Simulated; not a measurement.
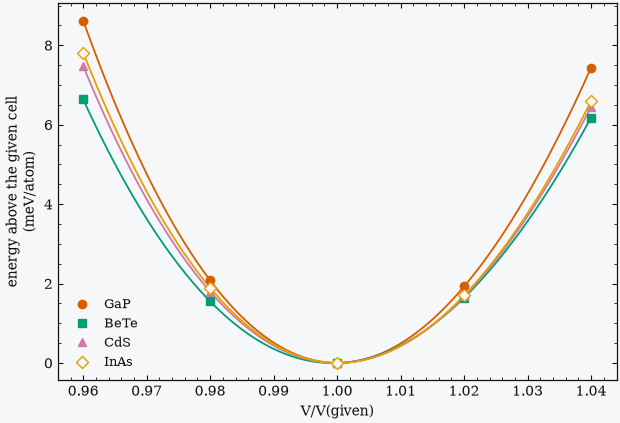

Plotted: energy above the given cell against V/V(given), with one curve for each compound, for BeTe, CdS, GaP and InAs (all in space group F-43m (No. 216)).

How it was computed, with an electronic-structure code: plane-wave density functional theory, PAW datasets, Gaussian smearing 0.05 eV: equation of state, the given cell scaled in volume with shape and atoms relaxed at each volume (as far as symmetry leaves them free); third-order Birch-Murnaghan fit. Level: PBE, no spin polarisation.

- PAW set: soft_2
- wave cutoff: 420 eV
- k mesh: 10×10×10

V(given) differs: GaP 20.87 Å³/atom, BeTe 22.72 Å³/atom, CdS 26.02 Å³/atom, InAs 29.59 Å³/atom.

Order the curves by fitted bulk modulus, smallest first.

Answer. InAs 48.5, CdS 53.4, BeTe 56.4, GaP 76.7 GPa.

The computed values:

GaP:
| V/V(given) | energy above the given cell (meV/atom) |
| --- | --- |
| 0.96 | 8.62 |
| 0.98 | 2.08 |
| 1.00 | 0.00 |
| 1.02 | 1.93 |
| 1.04 | 7.44 |

BeTe:
| V/V(given) | energy above the given cell (meV/atom) |
| --- | --- |
| 0.96 | 6.64 |
| 0.98 | 1.55 |
| 1.00 | 0.00 |
| 1.02 | 1.64 |
| 1.04 | 6.18 |

CdS:
| V/V(given) | energy above the given cell (meV/atom) |
| --- | --- |
| 0.96 | 7.48 |
| 0.98 | 1.79 |
| 1.00 | 0.00 |
| 1.02 | 1.68 |
| 1.04 | 6.45 |

InAs:
| V/V(given) | energy above the given cell (meV/atom) |
| --- | --- |
| 0.96 | 7.81 |
| 0.98 | 1.89 |
| 1.00 | 0.00 |
| 1.02 | 1.70 |
| 1.04 | 6.60 |

Run times: 20 of the runs behind this (PBE single point; inputs of 2 atoms) needed 0.51 to 9.7 s of wall time each (median 0.86 s), on 2 to 4 threads of various AMD EPYC, Arm Neoverse and Intel Xeon processors. Launch command of the longest: `dft run input.yaml --threads 4 --pin off --max-ram 7168MiB --backend cpu --events-out ev --progress --plain --runs-dir out`. The hosts were shared, and the program was a development build.
